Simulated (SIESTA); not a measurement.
## A series of single points on AgI

System: AgI (F-43m, 2 atoms in the cell).
Method: Kohn-Sham DFT of a periodic cell, PBEsol, PseudoDojo 0.4 standard, converted to PSML, no spin polarisation (SIESTA 5.4.2).

The 7 runs differ only in the geometry, by an even scaling of the cell at fixed fractional positions. The structure derives from an entry of the Crystallography Open Database.

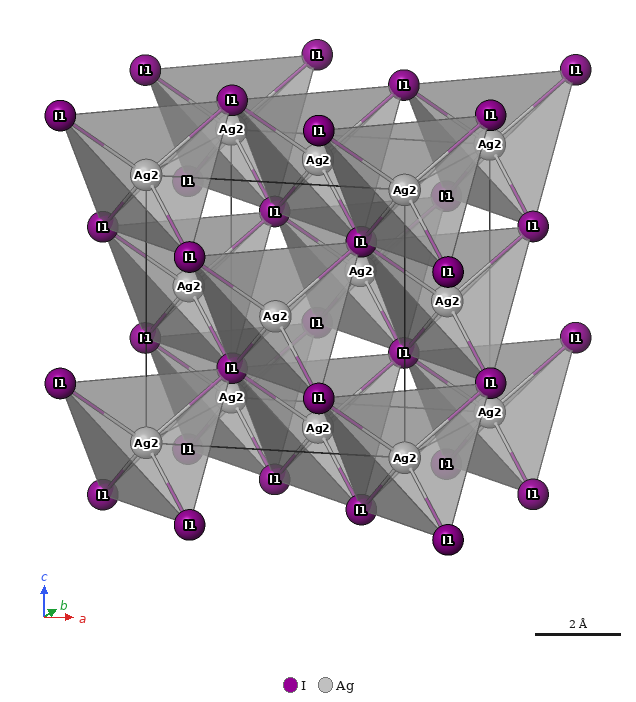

Figure 1. The structure of run 4 (polyhedral view of the cell 4 times as large as that of the calculation, set on its symmetry axes, seen slightly off an axis; polyhedra are completed across the faces of the cell; atoms are numbered from 1 in the order of the input). An atom can appear more than once, as a periodic image.

### Input of run 4
```
SystemName                      AgI
SystemLabel                     AgI
NumberOfSpecies                 2
NumberOfAtoms                   2
%block ChemicalSpeciesLabel
  1  53 I
  2  47 Ag
%endblock ChemicalSpeciesLabel

LatticeConstant                 1.0 Ang
%block LatticeVectors
     0.0000000000     3.2365000000     3.2365000000
     3.2365000000     0.0000000000     3.2365000000
     3.2365000000     3.2365000000     0.0000000000
%endblock LatticeVectors
AtomicCoordinatesFormat         Fractional
%block AtomicCoordinatesAndAtomicSpecies
     0.7500000000     0.7500000000     0.7500000000  1  I
     0.0000000000     0.0000000000     0.0000000000  2  Ag
%endblock AtomicCoordinatesAndAtomicSpecies

%block kgrid.MonkhorstPack
    7   0   0  0.0
    0   7   0  0.0
    0   0   7  0.0
%endblock kgrid.MonkhorstPack
XC.Functional                   GGA
XC.Authors                      PBEsol
PAO.BasisSize                   DZP
PAO.EnergyShift                 0.003 Ry
Mesh.Cutoff                     800 Ry
OccupationFunction              FD
ElectronicTemperature           0.05 eV
MaxSCFIterations                120
SCF.MustConverge                false
SCF.Mixer.Method                Pulay
SCF.Mixer.Weight                0.25
SCF.Mixer.History               8
SCF.DM.Tolerance                5.0e-05
SCF.H.Tolerance                 1.0e-03 eV
WriteForces                     true
Charge.Mulliken                 end
Charge.Hirshfeld                end
Charge.Voronoi                  end
SaveRho                         true
SaveElectrostaticPotential      true
%block PAO.Basis
  Ag 5
  n=4 0 2
    2.721 0.000
  n=5 0 2
    7.906 0.000
  n=4 1 2
    3.101 0.000
  n=5 1 1
    7.906
  n=4 2 2
    5.119 0.000
%endblock PAO.Basis
```

Command:
```bash
siesta AgI.fdf > AgI.out 2>&1
```

Run 5 has the same physical settings and fractional positions; its lattice vectors (Å) are:
```
   0.000000    3.257934    3.257934
   3.257934    0.000000    3.257934
   3.257934    3.257934    0.000000
```

### Results, with one run withheld

| run | volume per atom (Å³) | free energy per atom, from the lowest run given (meV) | pressure (GPa) | gap on the mesh (eV) |
| --- | --- | --- | --- | --- |
| 1 | 31.868 | 18.20 | 2.84 | 1.65 |
| 2 | 32.546 | 8.35 | 1.85 | 1.63 |
| 3 | 33.224 | 2.44 | 0.97 | 1.62 |
| 4 | 33.902 | 0.00 | 0.20 | 1.61 |
| 5 | 34.580 | ? | ? | ? |
| 6 | 35.258 | 4.01 | −1.06 | 1.58 |
| 7 | 35.936 | 9.67 | −1.59 | 1.57 |

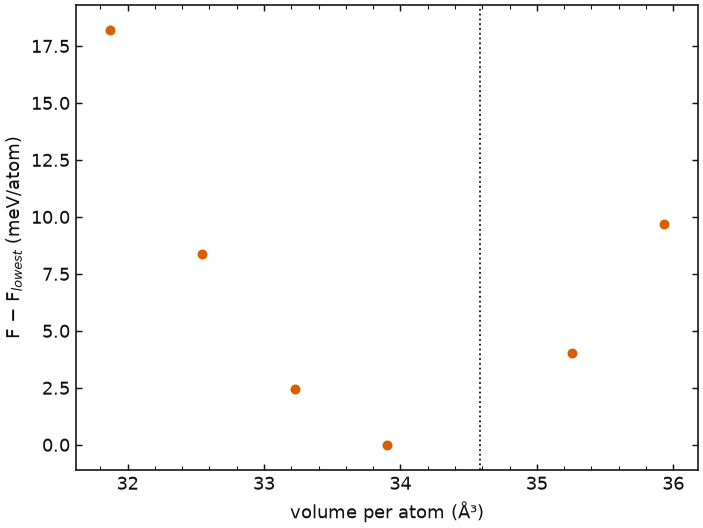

Figure 2. Free energy per atom of the runs given; the dotted line marks run 5.

Estimate the energy of run 5 from the others.

A cubic polynomial in V^(−2/3) (the Birch–Murnaghan form), fitted to the 6 runs given, misses them by at most 0.02 meV per atom. With x = V^(−2/3) − 0.09577 Å⁻², it reads F = 0.30195 + 1214.8 x + 9.4154e+05 x² + 7.5053e+06 x³ (meV per atom). At run 5 it gives 0.66 meV per atom, and the run itself gives 0.74. The slope of the fit gives a pressure −dF/dV of −0.48 GPa there, and the run prints −0.47 GPa. The fit has its minimum at 34.087 Å³ per atom, where V d²F/dV² gives 35 GPa: the bulk modulus at this level, since symmetry fixes the shape and the positions. The gap on the mesh goes, without turning, from 1.65 eV in run 1 to 1.57 eV in run 7; run 5 has 1.59 eV. These are gaps of this functional on this mesh, which can miss the band edges; they aren't the measured gap.

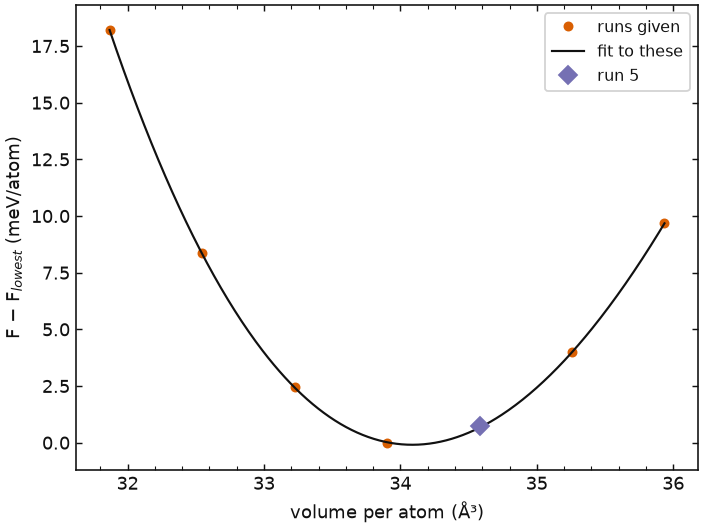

Figure 3. The fit and the withheld run.

### Some lines of the output (run 5)
```
[...]
outcell: Cell volume (Ang**3)        :     69.1603
stepf: Fermi-Dirac step function
siesta: Etot    =     -4565.144450
siesta: FreeEng =     -4565.144457
        iscf     Eharris(eV)        E_KS(eV)     FreeEng(eV)     dDmax    Ef(eV) dHmax(eV)
siesta: E_KS(eV) =            -4567.0651
siesta: E_KS - E_eggbox =     -4567.0651
siesta: Etot    =     -4567.065121
siesta: FreeEng =     -4567.065121
siesta:         Fermi =      -3.962291
siesta: Cell volume =         69.160321 Ang**3
    Orbital volume contribution        =           1.768515 eV
```

Notes: Points of doubt noted for this run: mulliken charges of long orbitals. With a small basis of atomic orbitals these values can differ much from converged plane-wave results.

Timing: 7 timed runs behind this (PBEsol single point; inputs of 2 atoms) took 29 to 47 s of wall time each (median 32 s), on one thread of Intel Xeon Platinum 8375C (Ice Lake). Launch command of the longest: `siesta < AgI.fdf > AgI.out 2>&1`. The hosts were shared with other jobs, which can slow a run.
